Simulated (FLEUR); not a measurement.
# WB2: 7 runs along one coordinate

System: WB2 (P6/mmm, 3 atoms in the cell).
Method: Kohn-Sham DFT of a periodic cell, PBE, all-electron, no spin polarisation (FLEUR MaX-R8.1 (later development tree)).

The 7 runs differ only in the geometry, by an even scaling of the cell at fixed fractional positions. The structure derives from an entry of the Crystallography Open Database.

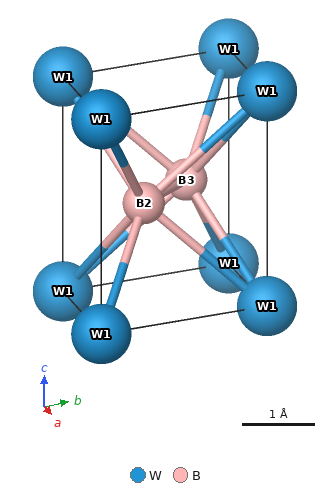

Figure 1. The structure of run 4 (ball-and-stick view of the cell of the calculation, seen slightly off an axis; atoms are numbered from 1 in the order of the input).

### Input of run 4
```
<?xml version="1.0" encoding="UTF-8" standalone="no"?>
<fleurInput fleurInputVersion="0.39">
   <comment>
      B2W                                                                                                 
   </comment>
   <calculationSetup>
      <cutoffs Kmax="4.86" Gmax="15.1" GmaxXC="15.1" numbands="0"/>
      <scfLoop itmax="60" minDistance="0.00001" maxIterBroyd="15" imix="Anderson" alpha="0.05" precondParam="0.0" spinf="2.0" sdNocoIR="T"/>
      <coreElectrons ctail="T" frcor="F" kcrel="0" coretail_lmax="0"/>
      <xcFunctional name="pbe" relativisticCorrections="F"/>
      <magnetism jspins="1"/>
      <soc l_soc="F" theta="0.0" phi="0.0" spav="F"/>
      <expertModes spex="0" secvar="F"/>
      <geometryOptimization l_f="T" forcealpha="1.0" forcemix="BFGS" epsdisp="0.0005" epsforce="0.0002"/>
      <ldaU l_linMix="F" mixParam="0.05" spinf="1.0"/>
   </calculationSetup>
   <cell>
      <bzIntegration valenceElectrons="34.0" mode="hist" fermiSmearingEnergy="0.00183747">
         <kPointListSelection listName="default-1"/>
         <!-- k-points included here -->
         <xi:include xmlns:xi="http://www.w3.org/2001/XInclude" href="kpts.xml"> </xi:include>
      </bzIntegration>
      <!-- symmetry operations included here -->
      <xi:include xmlns:xi="http://www.w3.org/2001/XInclude" href="sym.xml"> </xi:include>
      <bulkLattice scale="1.0">
         <bravaisMatrix>
            <row-1>    5.7069728962920001     0.0000000000000000     0.0000000000000000</row-1>
            <row-2>   -2.8534864481460001     4.9423835068433153     0.0000000000000000</row-2>
            <row-3>    0.0000000000000000     0.0000000000000000     5.7636646800299998</row-3>
         </bravaisMatrix>
      </bulkLattice>
   </cell>
   <atomSpecies>
      <species name="Tungsten (W)" element="W" atomicNumber="74">
         <mtSphere radius="2.45" gridPoints="837" logIncrement="0.016"/>
         <atomicCutoffs lmax="10" lnonsphr="8"/>
         <electronConfig flipSpins="F">
            <coreConfig>(1s1/2) (2s1/2) (2p1/2) (2p3/2) (3s1/2) (3p1/2) (3p3/2) (4s1/2) (3d3/2) (3d5/2) (4p1/2) (4p3/2) (4d3/2) (4d5/2)</coreConfig>
            <valenceConfig>(5s1/2) (5p1/2) (5p3/2) (6s1/2) (4f5/2) (4f7/2) (5d3/2) (5d5/2)</valenceConfig>
            <stateOccupation state="(5d3/2)" spinUp="0.800000" spinDown="0.800000"/>
            <stateOccupation state="(5d5/2)" spinUp="1.200000" spinDown="1.200000"/>
         </electronConfig>
         <energyParameters s="6" p="6" d="5" f="4"/>
         <lo type="SCLO" l="0" n="5" eDeriv="0"/>
         <lo type="SCLO" l="1" n="5" eDeriv="0"/>
         <lo type="SCLO" l="2" n="5" eDeriv="2"/>
         <lo type="SCLO" l="3" n="4" eDeriv="2"/>
      </species>
      <species name="Boron (B)" element="B" atomicNumber="5">
         <mtSphere radius="1.48" gridPoints="507" logIncrement="0.02"/>
         <atomicCutoffs lmax="8" lnonsphr="6"/>
         <electronConfig flipSpins="F">
            <coreConfig>(1s1/2)</coreConfig>
            <valenceConfig>(2s1/2) (2p1/2) (2p3/2)</valenceConfig>
            <stateOccupation state="(2p1/2)" spinUp="0.166667" spinDown="0.166667"/>
            <stateOccupation state="(2p3/2)" spinUp="0.333333" spinDown="0.333333"/>
         </electronConfig>
         <energyParameters s="2" p="2" d="3" f="4"/>
         <lo type="SCLO" l="0" n="2" eDeriv="2"/>
         <lo type="SCLO" l="1" n="2" eDeriv="2"/>
         <lo type="SCLO" l="2" n="3" eDeriv="2"/>
      </species>
   </atomSpecies>
   <atomGroups>
      <atomGroup species="Tungsten (W)">
         <relPos label="                   1">.0000000000 .0000000000 .0000000000</relPos>
         <force calculate="T" relaxXYZ="TTT"/>
      </atomGroup>
      <atomGroup species="Boron (B)">
         <relPos label="                   2">-1.000/3.000 1.000/3.000 1.000/2.000</relPos>
         <relPos label="                   3">1.000/3.000 -1.000/3.000 1.000/2.000</relPos>
         <force calculate="T" relaxXYZ="TTT"/>
      </atomGroup>
   </atomGroups>
   <output dos="F" band="F" slice="F">
      <checks vchk="F" cdinf="F"/>
      <bandDOS minEnergy="-.5*Htr" maxEnergy="0.5*Htr" sigma="0.015" storeEVData="T"/>
      <vacuumDOS vacdos="F" integ="F" star="F" nstars="0" locx1="0.0" locy1="0.0" locx2="0.0" locy2="0.0" nstm="0" tworkf="0.0"/>
      <unfoldingBand unfoldBand="F" supercellX="1" supercellY="1" supercellZ="1"/>
      <plotting iplot="0" polar="F">
         <plot TwoD="T" vec1="  1.0  0.0  0.0" vec2="  0.0  1.0  0.0" vec3="  0.0  0.0  1.0" zero="  0.0  0.0  0.0" file="plot"/>
      </plotting>
      <chargeDensitySlicing numkpt="0" minEigenval="0.0" maxEigenval="0.0" nnne="0" pallst="F"/>
      <specialOutput eonly="F"/>
      <moessbauerParams electricFieldGradient="T" isomerShift="T" coreHyperfine="T" valenceHyperfine="T"/>
      <magneticCircularDichroism mcd="F" energyLo="-10.0" energyUp="0.0"/>
   </output>
  <!-- We include the file relax.xml here to enable relaxations (see documentation) -->
  <xi:include xmlns:xi="http://www.w3.org/2001/XInclude" href="relax.xml"> <xi:fallback/> </xi:include>
</fleurInput>
```

Command:
```bash
inpgen -f crystal.txt -profile fastHighL; fleur_MPI
```

Lattice vectors (Å) and fractional positions of run 4:
```
   3.020000    0.000000    0.000000
  -1.510000    2.615397    0.000000
   0.000000    0.000000    3.050000
W   0.000000  0.000000  0.000000
B   0.666667  0.333333  0.500000
B   0.333333  0.666667  0.500000
```

Run 6 has the same physical settings and fractional positions; its lattice vectors (Å) are:
```
   3.059741    0.000000    0.000000
  -1.529871    2.649814    0.000000
   0.000000    0.000000    3.090136
```

### Results, with one run withheld

| run | volume per atom (Å³) | free energy per atom, from the lowest run given (meV) |
| --- | --- | --- |
| 1 | 7.548 | 235.07 |
| 2 | 7.709 | 170.33 |
| 3 | 7.870 | 117.12 |
| 4 | 8.030 | 74.36 |
| 5 | 8.191 | 41.15 |
| 6 | 8.351 | ? |
| 7 | 8.512 | 0.00 |

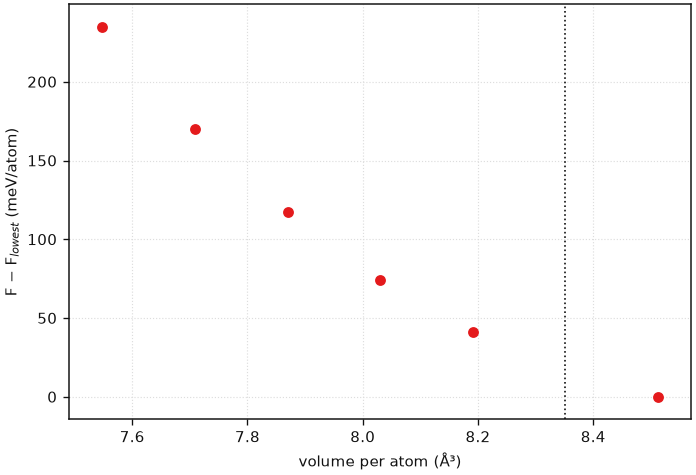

Figure 2. Free energy per atom of the runs given; the dotted line marks run 6.

Fit the runs given and predict run 6.

A cubic polynomial in V^(−2/3) (the Birch–Murnaghan form), fitted to the 6 runs given, misses them by at most 0.09 meV per atom. With x = V^(−2/3) − 0.25070 Å⁻², it reads F = 90.177 + 12380 x + 3.7192e+05 x² − 2.1885e+05 x³ (meV per atom). At run 6 it gives 16.64 meV per atom, and the run itself gives 16.61. The fit has no minimum inside this range.

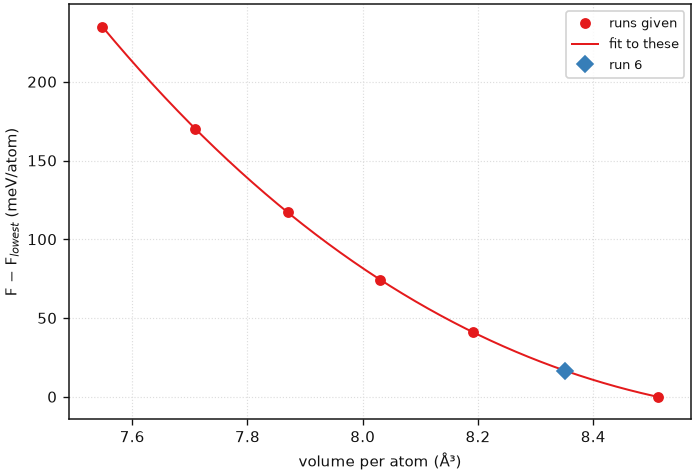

Figure 3. The fit and the withheld run.

### End of the output (run 6)
```
[...]

 Iteration:     8   Distance:       0.05784224 me/bohr^3
Nuclear radius smaller than smallest radial mesh point for atom type 2 -- skipping its core isomer shift
Nuclear radius smaller than smallest radial mesh point for atom type 2 -- skipping its isomer shift

 Iteration:     9   Distance:       0.03320999 me/bohr^3
Nuclear radius smaller than smallest radial mesh point for atom type 2 -- skipping its core isomer shift
Nuclear radius smaller than smallest radial mesh point for atom type 2 -- skipping its isomer shift

 Iteration:    10   Distance:       0.00859324 me/bohr^3
Nuclear radius smaller than smallest radial mesh point for atom type 2 -- skipping its core isomer shift
Nuclear radius smaller than smallest radial mesh point for atom type 2 -- skipping its isomer shift

 Iteration:    11   Distance:       0.00127665 me/bohr^3
Nuclear radius smaller than smallest radial mesh point for atom type 2 -- skipping its core isomer shift
Nuclear radius smaller than smallest radial mesh point for atom type 2 -- skipping its isomer shift

 Iteration:    12   Distance:       0.00130335 me/bohr^3
Nuclear radius smaller than smallest radial mesh point for atom type 2 -- skipping its core isomer shift
Nuclear radius smaller than smallest radial mesh point for atom type 2 -- skipping its isomer shift

 Iteration:    13   Distance:       0.00007197 me/bohr^3
Nuclear radius smaller than smallest radial mesh point for atom type 2 -- skipping its core isomer shift
Nuclear radius smaller than smallest radial mesh point for atom type 2 -- skipping its isomer shift

 Iteration:    14   Distance:       0.00003526 me/bohr^3
Nuclear radius smaller than smallest radial mesh point for atom type 2 -- skipping its core isomer shift
Nuclear radius smaller than smallest radial mesh point for atom type 2 -- skipping its isomer shift

 Iteration:    15   Distance:       0.00000744 me/bohr^3

 ********************************************************************
 Run finished successfully
 Stop message:
   all done
 ********************************************************************
```

Notes: Spin–orbit coupling is left out, which matters for W.

Wall-clock times with 3 atoms in the input: PBE equation of state (6 runs), 47 to 55 s each; PBE single point, 92 s. They ran on one thread of Arm Neoverse V1. Each time covers all that its run computed. The hosts were shared with other jobs.
